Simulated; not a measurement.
## Band-structure calculation, with input and output: CoO

System: CoO (Fm-3m, 2 atoms in the cell).
Method: DFT, PBE, PAW with the program's default frozen-core files, scalar-relativistic, spin-polarised.

The structure derives from an entry of the Crystallography Open Database. It belongs to a series of runs on one base structure; here: PAW files in place of LAPW. Figures and captions count atoms from 1; the log counts them from 0 in places.

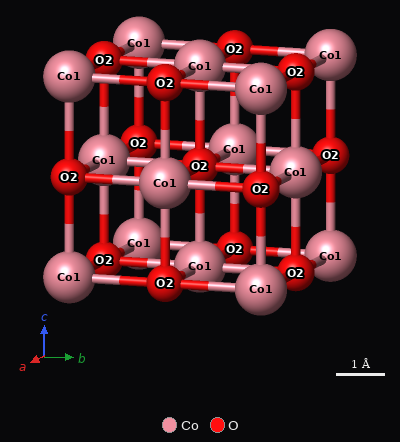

**Figure 1.** The input geometry (ball-and-stick view of the cell 4 times as large as that of the calculation, set on its symmetry axes, seen slightly off an axis; atoms are numbered from 1 in the order of the input). Near neighbours in the crystal (not all of them lie inside the picture): Co has 6 O at 2.13 Å; O has 6 Co at 2.13 Å.

Input file:
```yaml
crystal:
  lattice:
    - [0.0, 2.1315, 2.1315]
    - [2.1315, 0.0, 2.1315]
    - [2.1315, 2.1315, 0.0]
  atoms:
    - { symbol: Co, position: [0.0, 0.0, 0.0], spin: 2.0 }
    - { symbol: O, position: [0.5, 0.5, 0.5] }
magnetization:
  spin_polarized: true
kpoints:
  mp_grid: { grid: [16, 16, 16] }
  band_path:
    path:
      - [0.0, 0.0, 0.0]
      - [0.5, 0.0, 0.5]
      - [0.625, 0.25, 0.625]
      - [0.375, 0.375, 0.75]
      - [0.0, 0.0, 0.0]
      - [0.5, 0.5, 0.5]
      - [0.5, 0.25, 0.75]
      - [0.5, 0.0, 0.5]
    npoints: 14
scf:
  occupations: { method: fermi_dirac, width: 0.05 }
hamiltonian:
  xc: pbe
  pseudopotentials: { kind: paw }
output:
  forces: true
  stress: true
  eigenvalues: true
  efg: { contact_densities: true }
  populations: true
  bader: true
  dos: { projected: true, de: 0.2, e_range: [-14, 8] }
  write_density: true
  write_potential: true
  elf: true
  volumetric_format: npy
```

Run on 1 thread of Arm Neoverse V2, 24 GiB of memory available, shared host.

Launched with:
```bash
dft run input.yaml --threads 1 --pin off --max-ram 3072MiB --backend cpu --events-out ev --progress --plain --runs-dir out
```

What the program printed:
```
Engine: dft, aarch64-unknown-linux-gnu
Pseudopotentials: kind: paw
Pseudopotential: Co, paw, valence charge 17, recommended cutoff 420 eV (normal), Co.paw
Pseudopotential: O, paw, valence charge 6, recommended cutoff 420 eV (normal), O.paw
Functional definition: PBE
  parameter kappa = 0.804
  parameter beta = 0.06672455060314922
  exchange = pbe_x(kappa = kappa, mu = beta*pi^2/3)
  correlation = pbe_c(beta = beta)
Crystal: 2 atoms, lattice volume = 19.368 Å³
Basis set: ecut = 420 eV, 339 PW (Γ), exchange–correlation on 48×48×48 points (8 copies of the dense FFT grid, shifted against one another)
Bands: 17, of which v1, the nominal top of the filled ones, is band 12 counted from 1 (11 counted from 0)
Symmetry: 48 space group operations
Space group: Fm-3m (ITA 225), of the structure as read, at distance tolerance 2.7e-5 Å
Magnetic group: BNS 225.116 (UNI 1618), of the structure as read, at distance tolerance 2.7e-5 Å
k-points: 145 of 4096
Non-local potential: Co, projectors of the file, l = 0: 3, l = 1: 2, l = 2: 3, l = 3: 1
Non-local potential: O, projectors of the file, l = 0: 2, l = 1: 2, l = 2: 1
PAW form: soft (Blöchl's): semilocal exchange-correlation on the pseudo side does not see the compensation charge
PAW one-centre angular grid: Co, 590 points (default); XC on 64 Gauss nodes
PAW one-centre angular grid: O, 110 points (default); XC on 64 Gauss nodes
Initial density: superposition of atomic densities (chi_scale 0.1, normalization cell, long waves kept (reshape's long-wave potential 0.00 eV rms))
Starting moments: Σ|m| = 2 μB on 1 of 2 sites
Initial wavefunctions: pseudopotential atomic-orbital guess
Functional: x = pbe(κ = 0.804, μ = 0.2195149727645171), c = pbe(β = 0.06672455060314922)
SCF iter   1: F=—  HF=-5691.138569 eV  |F-HF|=—  |Δ(HF+E_count)|=         —  Δρ=1.12e-1 (↑1.12e-1 ↓1.04e-1)  dr2=6.36e0  dr2_m=1.11e-1  M=2.046 μB ∫|m|=2.046 μB  β_m=0.30  ethr=3.10e-3  ⟨swp⟩=5.6  Hψ=21558  notcnv=0
Mixer restart at iter 1: flushing history
preconditioner: auto → none  [metal: Δε(μ)=0.003 eV  Ē_g=13.027 eV  σ=0.050 eV  W_gap=0.02  n_scr=8 (ndim 8)  ℏωp=32.7 eV  f_vac=0.000  D(μ)=5.19/eV (n_scr^D=112)  sad-step TF]
SCF iter   2: F=—  HF=-5691.857984 eV  |F-HF|=—  |Δ(HF+E_count)|=   7.19e-1  Δρ=8.88e-2 (↑8.88e-2 ↓6.68e-2)  dr2=5.31e-1  dr2_m=9.22e-1  M=2.659 μB ∫|m|=2.660 μB  β_m=0.36  ethr=3.10e-3  ⟨swp⟩=3.0  Hψ=12456  notcnv=0  defer=72
SCF iter   3: F=—  HF=-5692.152832 eV  |F-HF|=—  |Δ(HF+E_count)|=   2.95e-1  Δρ=9.22e-2 (↑6.74e-2 ↓9.22e-2)  dr2=1.90e-1  dr2_m=1.05e0  M=2.976 μB ∫|m|=2.978 μB  β_m=0.26  ethr=2.31e-3  ⟨swp⟩=2.0  Hψ=8584  notcnv=0  defer=88
SCF iter   4: F=—  HF=-5691.823144 eV  |F-HF|=—  |Δ(HF+E_count)|=         —  Δρ=3.12e-2 (↑2.91e-2 ↓3.12e-2)  dr2=2.78e-1  dr2_m=7.72e-2  M=2.672 μB ∫|m|=2.676 μB  β_m=0.68  ethr=8.24e-4  ⟨swp⟩=2.1  Hψ=9638  notcnv=0  defer=98
Mixer restart at iter 4: flushing history
SCF iter   5: F=—  HF=-5692.072748 eV  |F-HF|=—  |Δ(HF+E_count)|=   2.50e-1  Δρ=6.34e-2 (↑3.13e-2 ↓6.34e-2)  dr2=6.28e-1  dr2_m=2.32e-1  M=2.985 μB ∫|m|=2.995 μB  β_m=0.40  ethr=8.24e-4  ⟨swp⟩=3.1  Hψ=11049  notcnv=0  defer=98  recentre
SCF iter   6: F=—  HF=-5692.002680 eV  |F-HF|=—  |Δ(HF+E_count)|=   7.01e-2  Δρ=2.39e-2 (↑2.39e-2 ↓1.80e-2)  dr2=4.67e-2  dr2_m=6.30e-2  M=2.818 μB ∫|m|=2.826 μB  β_m=0.32  ethr=8.24e-4  ⟨swp⟩=3.5  Hψ=11774  notcnv=0  defer=118
SCF iter   7: F=—  HF=-5692.098117 eV  |F-HF|=—  |Δ(HF+E_count)|=   9.54e-2  Δρ=1.77e-2 (↑6.61e-3 ↓1.77e-2)  dr2=1.06e-2  dr2_m=2.37e-2  M=2.904 μB ∫|m|=2.916 μB  β_m=0.52  ethr=2.03e-4  ⟨swp⟩=2.7  Hψ=11100  notcnv=0  defer=121
SCF iter   8: F=—  HF=-5692.111771 eV  |F-HF|=—  |Δ(HF+E_count)|=   1.37e-2  Δρ=5.15e-3 (↑4.30e-3 ↓5.15e-3)  dr2=7.86e-4  dr2_m=3.42e-3  M=2.940 μB ∫|m|=2.956 μB  β_m=0.55  ethr=4.63e-5  ⟨swp⟩=2.0  Hψ=9041  notcnv=0  defer=121
SCF iter   9: F=—  HF=-5692.115159 eV  |F-HF|=—  |Δ(HF+E_count)|=   3.39e-3  Δρ=1.05e-3 (↑9.33e-4 ↓1.05e-3)  dr2=1.00e-4  dr2_m=1.52e-4  M=2.938 μB ∫|m|=2.953 μB  β_m=0.65  ethr=3.42e-6  ⟨swp⟩=2.0  Hψ=8669  notcnv=0  defer=121
SCF iter  10: F=—  HF=-5692.115194 eV  |F-HF|=—  |Δ(HF+E_count)|=   3.44e-5  Δρ=5.28e-4 (↑5.28e-4 ↓4.63e-4)  dr2=4.08e-6  dr2_m=4.21e-5  M=2.938 μB ∫|m|=2.953 μB  β_m=0.82  ethr=4.35e-7  ⟨swp⟩=2.0  Hψ=6288  notcnv=0  defer=121
SCF iter  11: F=—  HF=-5692.115214 eV  |F-HF|=—  |Δ(HF+E_count)|=   2.03e-5  Δρ=2.47e-4 (↑2.30e-4 ↓2.47e-4)  dr2=1.25e-6  dr2_m=9.80e-6  M=2.939 μB ∫|m|=2.954 μB  β_m=0.91  ethr=1.77e-8  ⟨swp⟩=2.5  Hψ=8052  notcnv=0  defer=121
SCF iter  12: F=—  HF=-5692.115214 eV  |F-HF|=—  |Δ(HF+E_count)|=   1.06e-7  Δρ=9.50e-5 (↑7.62e-5 ↓9.50e-5)  dr2=5.06e-7  dr2_m=1.20e-6  M=2.939 μB ∫|m|=2.955 μB  β_m=0.96  ethr=5.45e-9  ⟨swp⟩=2.0  Hψ=6282  notcnv=0  defer=121
SCF iter  13: F=—  HF=-5692.115214 eV  |F-HF|=—  |Δ(HF+E_count)|=   1.86e-8  Δρ=1.30e-5 (↑7.27e-6 ↓1.30e-5)  dr2=1.14e-8  dr2_m=1.65e-8  M=2.939 μB ∫|m|=2.955 μB  β_m=0.98  ethr=2.20e-9  ⟨swp⟩=2.0  Hψ=6427  notcnv=0  defer=121
SCF iter  14: F=-5692.115214 eV  HF=-5692.115214 eV  |F-HF|=6.62e-9  |Δ(HF+E_count)|=   1.31e-9  Δρ=7.02e-6 (↑3.68e-6 ↓7.02e-6)  dr2=7.77e-9  dr2_m=3.62e-9  M=2.939 μB ∫|m|=2.955 μB  ethr=4.94e-11  ⟨swp⟩=6.5  Hψ=26537  notcnv=0
SCF 1 converged in 14 iterations: F = -5692.115214 eV  dr2 = 7.77e-9
  greatest PAW one-centre occupation: 1.004 electrons in one spin orbital (limit 2), on the Co atom at site 0 (counted from 0), in its partial waves of l = 1
```

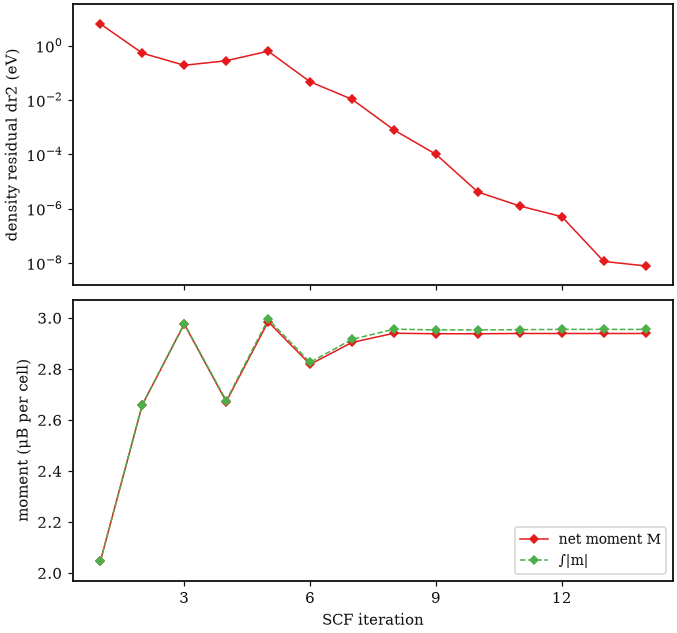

**Figure 2.** Convergence of the self-consistent field: density residual dr2 and magnetic moment against the SCF iteration. The residual comes down, with one marked jump up, by a factor of about 2.5, at step 5. The net moment goes from 2.0 to 2.9 μB per cell.

```
NSCF: frozen V_eff on 99 k-points
SCF converged after 14 iterations
Magnetization: 2.9394 μB (12.9697 up, 10.0303 down)
Absolute magnetization: 2.9549 μB (∫|ρ↑−ρ↓|, with the PAW one-centre terms)
Spin contamination: 0.0076 ħ² per cell (⟨S²⟩ above its minimum at these occupations)
Per-site moments (μB) at R_I (Å): [(2.500031608751997, 0.87924375), (0.32293264977539676, 0.87924375)]
Free energy (F): -5692.115214 eV
Harris-Foulkes:  -5692.115214 eV  (|F-HF|=6.62e-9)
Internal energy: -5692.081261 eV  (E = F + TS)
E sigma→0 (E₀):  -5692.098238 eV
Entropy (-TS):   -0.033953 eV (-16.977 meV/atom)
Fermi energy:    13.847500 eV
--- Per-component energies (eV) ---
  E_band       = -306.233746
  E_kinetic    = 617.343390
  E_local      = -3436.953859  (includes V_loc(G=0)·N_el)
  E_nonlocal   = 514.210153
  E_hartree    = 1410.879242
  E_xc         = -228.579163
  E_vxc        = -293.751563  (∫ρ·V_xc dr)
  E_paw        = -1676.918472  (= ΣΔE_a)
  E_vpaw       = -528.839831  (= ΣTr[D̂ρ^β])
  E_aug_tail   = 0.002514  (compensation charges beyond the density's cutoff)
  E_ewald      = -2892.065066
  E_smearing   = -0.033953  (= −TS)
  E_closure    = 0.000000  (closes the sum)
  Σ components = -5692.115214   (vs F -5692.115214, Δ=0.00e0)
--- Forces (eV/Å), atoms counted from 1 ---
  atom   1  Co    -0.00000000     0.00000000    -0.00000000
  atom   2  O      0.00000000    -0.00000000    -0.00000000
  max |Σ_I F_I| component: 1.99e-29 eV/Å
--- Stress (GPa, compression-positive) ---
       -1.747835      -0.000000       0.000000
        0.000000      -1.747835       0.000000
       -0.000000       0.000000      -1.747835
  P = ⅓ Tr σ = -1.7478 GPa (-17.478 kbar)
--- PAW observables at the nuclei: V_zz in 10²¹ V/m², potentials from the cell's mean, atoms counted from 1 ---
  atom   1  Co V_zz =    -0.000000   η = 0.0000   by run symmetry: forbidden
            electrostatic potential = -3387.467634 V   contact ρ = 114672.593619 e/Å³   contact ρ_s (e/Å³): all electrons -1.667277, valence +4.890753
  atom   2  O  V_zz =    -0.000000   η = 0.0000   by run symmetry: forbidden
            electrostatic potential = -627.233371 V   contact ρ = 2157.696261 e/Å³   contact ρ_s (e/Å³): all electrons +2.778587, valence +3.219352
--- Band table (eV; the first three rows and the last of 290) ---
  k-point 0 ↑: bands = ["-83.0444", "-46.3081", "-46.3081", "-46.3081", "-6.3875", "10.5536", "10.5536", "10.6845", "10.6845", "10.6845", "10.7513", "10.7513", "10.7513", "14.7398", "30.5643", "31.8321", "31.8321"]
  k-point 1 ↑: bands = ["-83.0443", "-46.3095", "-46.3083", "-46.3083", "-6.3467", "10.0483", "10.0483", "10.1539", "10.7542", "10.7542", "11.0092", "11.2283", "11.2283", "15.0350", "29.5998", "31.6963", "31.6963"]
  k-point 2 ↑: bands = ["-83.0439", "-46.3136", "-46.3089", "-46.3089", "-6.2283", "9.3536", "9.5100", "9.5100", "10.8307", "10.8307", "11.1693", "11.8112", "11.8112", "15.7441", "28.0963", "31.1804", "31.1804"]
  k-point 144 ↓: bands = ["-79.9666", "-43.3292", "-43.3292", "-43.3178", "-4.4509", "8.2171", "8.2171", "8.8084", "13.4663", "13.4663", "13.9858", "14.7586", "15.4881", "22.7498", "24.2843", "24.2843", "27.0355"]
--- Löwdin populations: 2 sites ---
  site symbol       q [e]    m [muB]
     0     Co     15.9035     2.5383
     1      O      6.9750     0.4056
  spilling = 0.005283 (of n_electrons = 23.000000)
--- Bader charges: 2 sites ---
  site symbol  charge [e]  shift [e]    m [muB]
     0     Co      1.2370     0.0033     2.5961
     1      O     -1.2370     0.0033     0.3433
  estimated error of the sums over rays = 3.9e-4 e
```

File bader_charges.tsv:
```
# site	symbol	x_ang	y_ang	z_ang	partial_charge_e	electrons	volume_ang3	relative_density_drop	shared_charge_e	partial_wave_shift_e	spin_moment_mub
# quadrature_error_electrons = 3.9e-4
0	Co	0.0000	0.0000	0.0000	1.23696	25.76304	9.05	-	1.23696	0.00331	2.59615
1	O	2.1315	2.1315	2.1315	-1.23696	9.23696	10.32	-	-1.23696	0.00331	0.34330
```

File populations.tsv:
```
# site	symbol	l	j	q_up	q_dn
# orbitals = lowdin
# n_electrons = 23.000000
# spilling = 0.005283
0	Co	0_3S	-	0.996388	0.996514
0	Co	0_4S	-	0.252976	0.233041
0	Co	1_3P	-	2.999249	2.998705
0	Co	2_3D	-	4.972299	2.454329
1	O	0_2S	-	0.942486	0.900385
1	O	1_2P	-	2.747814	2.384303
```

File rho_z.tsv:
```
# z_ang	rho[e/angstrom^3]	rho_spin[e/angstrom^3]
# format = dft-planar-average/11
# lattice	0.000000000	2.131500000	2.131500000
# lattice	2.131500000	0.000000000	2.131500000
# lattice	2.131500000	2.131500000	0.000000000
# sites	2
# site	27	0.000000000	0.000000000	0.000000000
# site	8	2.131500000	2.131500000	2.131500000
0.000000	2.907991e0	4.699419e-1
0.125600	2.675621e0	4.349130e-1
0.251200	2.114465e0	3.463921e-1
0.376800	1.498486e0	2.422692e-1
0.502399	1.020203e0	1.554256e-1
0.627999	7.273859e-1	9.683372e-2
0.753599	5.908366e-1	6.187901e-2
0.879199	5.697038e-1	4.403613e-2
1.004799	6.296068e-1	3.865781e-2
1.130399	7.341502e-1	4.112313e-2
1.255998	8.422242e-1	4.667549e-2
1.381598	9.197875e-1	5.143286e-2
1.507198	9.476069e-1	5.321395e-2
1.632798	9.197875e-1	5.143286e-2
1.758398	8.422242e-1	4.667549e-2
1.883998	7.341502e-1	4.112313e-2
2.009597	6.296068e-1	3.865781e-2
2.135197	5.697038e-1	4.403613e-2
2.260797	5.908366e-1	6.187901e-2
2.386397	7.273859e-1	9.683372e-2
2.511997	1.020203e0	1.554256e-1
2.637597	1.498486e0	2.422692e-1
2.763197	2.114465e0	3.463921e-1
2.888796	2.675621e0	4.349130e-1
```

File v_z.tsv:
```
# z_ang	v_es[eV]	v_tot_up[eV]	v_tot_dn[eV]
# format = dft-planar-average/11
# xc	pbe
# density_cutoff_ev	1680
# datasets	Co=:simpson_from_first_knot:soft	O=:simpson_from_first_knot:soft
# lattice	0.000000000	2.131500000	2.131500000
# lattice	2.131500000	0.000000000	2.131500000
# lattice	2.131500000	2.131500000	0.000000000
# sites	2
# site	27	0.000000000	0.000000000	0.000000000
# site	8	2.131500000	2.131500000	2.131500000
0.000000	-3.067379e-2	-1.334887e1	-1.300361e1
0.125600	2.566200e-1	-1.298336e1	-1.261253e1
0.251200	1.113078e0	-1.190563e1	-1.146798e1
0.376800	2.468953e0	-1.023392e1	-9.716810e0
0.502399	4.249350e0	-8.125748e0	-7.557529e0
0.627999	6.144346e0	-5.974805e0	-5.419327e0
0.753599	7.511181e0	-4.469036e0	-3.996837e0
0.879199	8.237636e0	-3.714864e0	-3.367656e0
1.004799	8.520249e0	-3.483254e0	-3.258822e0
1.130399	8.399870e0	-3.705446e0	-3.572865e0
1.255998	7.995142e0	-4.237132e0	-4.164024e0
1.381598	7.601432e0	-4.740530e0	-4.703569e0
1.507198	7.451752e0	-4.934008e0	-4.910155e0
1.632798	7.601432e0	-4.740530e0	-4.703569e0
1.758398	7.995142e0	-4.237132e0	-4.164024e0
1.883998	8.399870e0	-3.705446e0	-3.572865e0
2.009597	8.520249e0	-3.483254e0	-3.258822e0
2.135197	8.237636e0	-3.714864e0	-3.367656e0
2.260797	7.511181e0	-4.469036e0	-3.996837e0
2.386397	6.144346e0	-5.974805e0	-5.419327e0
2.511997	4.249350e0	-8.125748e0	-7.557529e0
2.637597	2.468953e0	-1.023392e1	-9.716810e0
2.763197	1.113078e0	-1.190563e1	-1.146798e1
2.888796	2.566200e-1	-1.298336e1	-1.261253e1
```

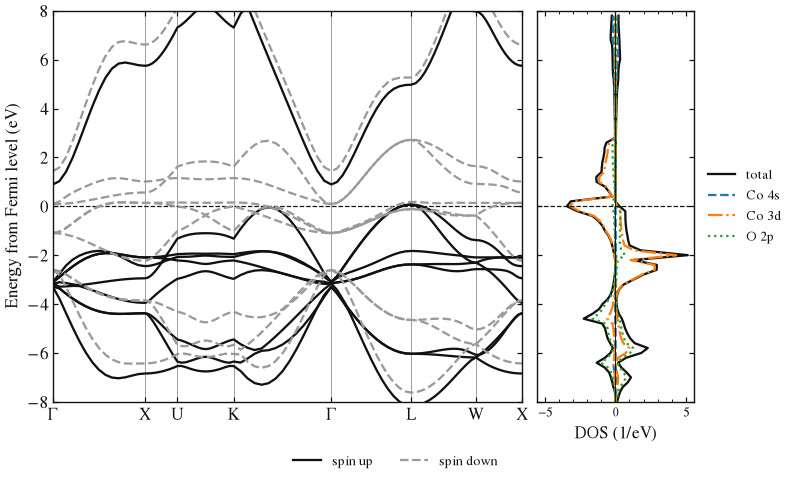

**Figure 3.** Band structure along Γ–X–U–K–Γ–L–W–X and density of states (projected on Löwdin-orthogonalised atomic shells), with energies from the Fermi level. Bands cross the Fermi level: a metal at this level of theory.

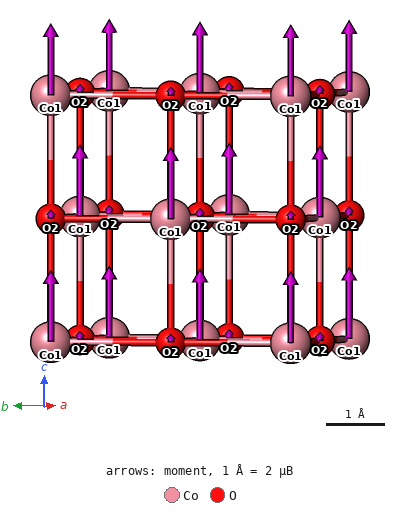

**Figure 4.** Magnetic moments of the sites as pink arrows (ball-and-stick view of the cell 4 times as large as that of the calculation, set on its symmetry axes, seen at an oblique angle; atoms are numbered from 1 in the order of the input); small moments hardly show. The run is collinear, so the axis drawn is arbitrary. Site moments: Co1 (2.50 μB); O2 (0.32 μB). They are counted near the atoms and needn't add up to the moment of the cell.

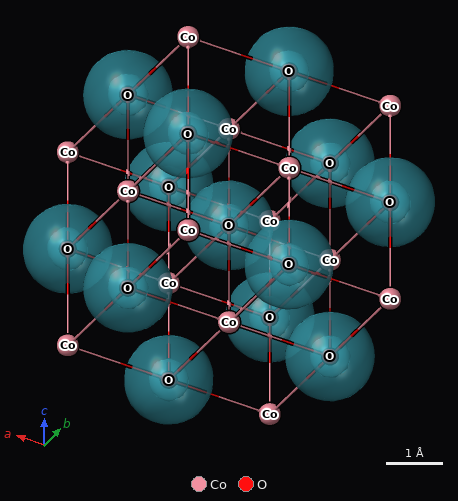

**Figure 5.** Isosurface of the electron localisation function at 0.7 (cyan), seen at an oblique angle. Core shells and regions of very low density are left out. Sticks mark near contacts. The outline is the cell set on symmetry axes. Profiles from the grid: Co–O (2.13 Å): the ELF is about 0.15 at the midpoint; no shared pair; the contact is polar. The plotted fields are those of the smooth pseudo-waves, so they aren't physical inside the PAW spheres.

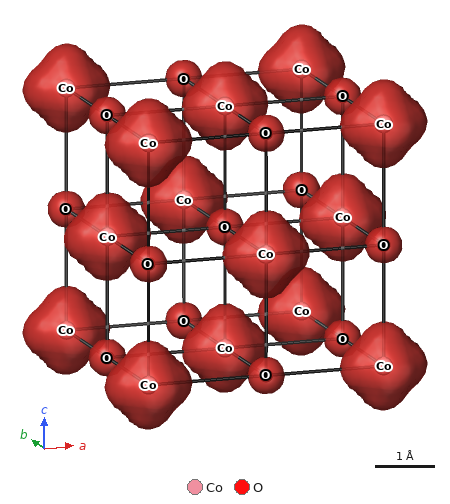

**Figure 6.** Isosurface of the spin density at +0.4 e/Å³ (red), seen slightly off an axis. Sticks mark near contacts. The outline is the cell set on symmetry axes. The cell of the calculation (2 atoms) carries 2.9 μB net.

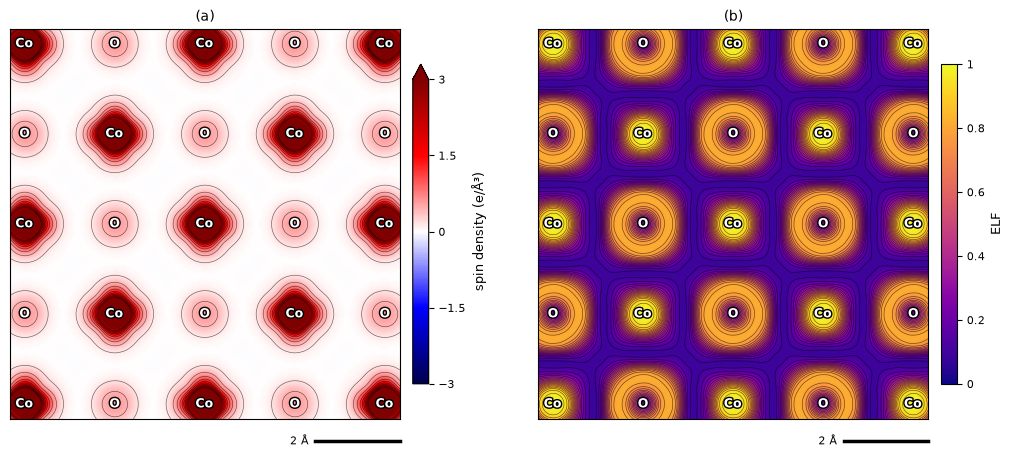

**Figure 7.** (a) magnetisation density (up minus down); (b) electron localisation function on the (010) plane of the conventional cell. The section cuts through Co and O sites. Co–O (2.13 Å): the ELF is about 0.15 at the midpoint (a polar contact without a shared pair, in a metal). The strong features right at Co lie inside the PAW spheres (semicore, d or f shells) and say nothing about bonding. The cell of the calculation (2 atoms) carries 2.9 μB net.

Results in brief:

```tsv
quantity	value
outcome	converged
space group (tolerance 0.01 Å)	Fm-3m (225)
electrons treated	23
free energy	−5692.1152 eV
Fermi energy	13.848 eV
net moment of the cell	2.94 μB
integrated absolute moment	2.95 μB
pressure	−1.75 GPa
field gradient V_zz (10²¹ V/m²)	zero at all sites
electronic character	metal
largest force (length of the vector)	under 0.001 eV/Å
wall time	23 s
peak memory	0.42 GiB
```
